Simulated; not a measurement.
CaAlSiH

```
CELL_PARAMETERS angstrom
4.08127 0.00000 0.00000
-2.04063 3.53448 0.00000
0.00000 0.00000 4.50726
ATOMIC_POSITIONS crystal
Ca 0.00000 0.00000 0.00488
Al 0.66667 0.33333 0.46105
Si 0.33333 0.66667 0.56303
H 0.66667 0.33333 0.07774
```

Space group P3m1; a structure from a database of computed crystals, not necessarily the ambient phase; computed pressure about 4 GPa in this cell.

All numbers below come from an electronic-structure code, DFT, r2SCAN, PAW with the program's default frozen-core files, scalar-relativistic; relaxation of cell and atoms.

Predict the valence pseudo-density and electron localisation function between the atoms.

Answer. Al–H (1.73 Å): ρ at the midpoint is about 0.35 e/Å³; the ELF climbs to about 1 towards the hydrogen.
Ca–H (2.38 Å): the density is about 0.16 e/Å³ at the midpoint; the ELF climbs to about 1 towards the hydrogen.
Al–Si (2.40 Å): ρ at the midpoint is about 0.44 e/Å³; the ELF peaks at about 0.90 between the atoms.
Ca–Si (3.09 Å): the density is about 0.14 e/Å³ at the midpoint, with its minimum of 0.13 e/Å³ about 1.4 Å from Ca; the ELF peaks at about 0.80 in the valence shell of Si, 1.1 Å from its nucleus, and drops to about 0.05 between the two atoms.

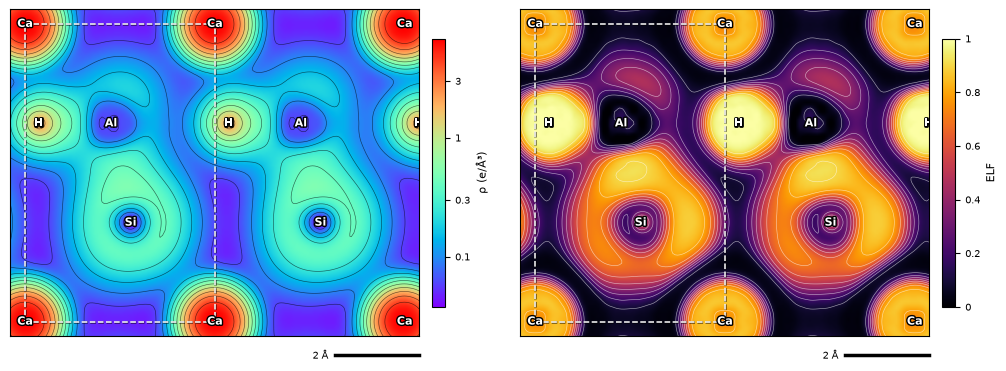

Computed valence pseudo-density and electron localisation function on the (110) plane of the conventional cell, in this order. 

Run time: the r2SCAN relaxation behind this (4 atoms in its input) took 40 s on one thread of Intel Xeon Platinum 8375C (Ice Lake), with a peak memory of 0.56 GiB. Launch command: `dft run input.yaml --threads 1 --pin off --max-ram 3072MiB --backend cpu --events-out ev --progress --plain --runs-dir out`. The host was shared, so the time is rough. The program was a development build.
